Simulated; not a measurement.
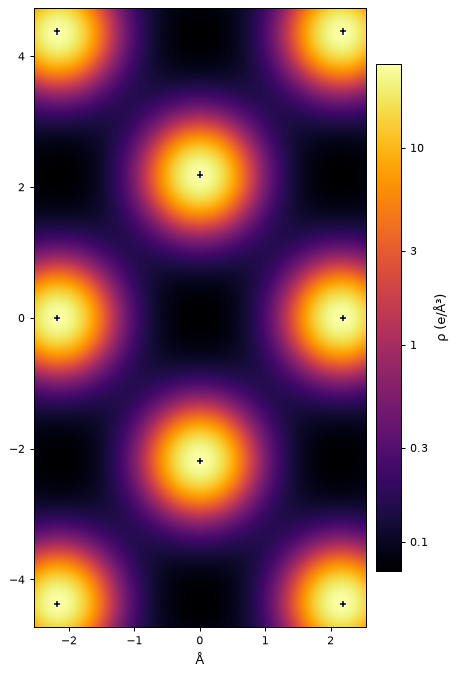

The valence electron density on a plane through atoms (crosses mark nuclei in the plane).

All numbers below come from an electronic-structure code, DFT PBEsol, scalar-relativistic, plane waves, PAW.

Candidates:
A. Cd, a = 4.38 Å, b = 4.38 Å, c = 4.38 Å, α = 90.00°, β = 90.00°, γ = 90.00°. Space group Fm-3m.
B. Ti3Al5, a = 3.88 Å, b = 3.88 Å, c = 8.30 Å, α = 90.00°, β = 90.00°, γ = 90.00°. Space group P4/mmm; a cell that goes back to a database of computed crystals (as listed there, or changed since), not necessarily the ambient phase; computed without spin polarisation.
C. CrO2, a = 4.49 Å, b = 4.49 Å, c = 2.92 Å, α = 90.00°, β = 90.00°, γ = 90.00°. Space group P4₂/mnm; changed on purpose from its base cell (volume × 1.06, shape and atoms relaxed); computed pressure about −13 GPa in this cell; spin-polarised.

Which candidate gave the map?

Answer. Candidate A: Cd on the (100) plane of the conventional cell, which holds Cd. Cd–Cd (3.10 Å): ρ at the midpoint is about 0.16 e/Å³.

Wall-clock times: PBEsol cell relaxation (2 runs), 2.7 to 32 s each on 1 to 2 threads; PBEsol fixed-volume relaxation (6 atoms), 62 s on 2 threads. They ran on various Arm Neoverse and Intel Xeon processors. Each time covers all that its run computed. The hosts were shared with other jobs. The program was a development build.
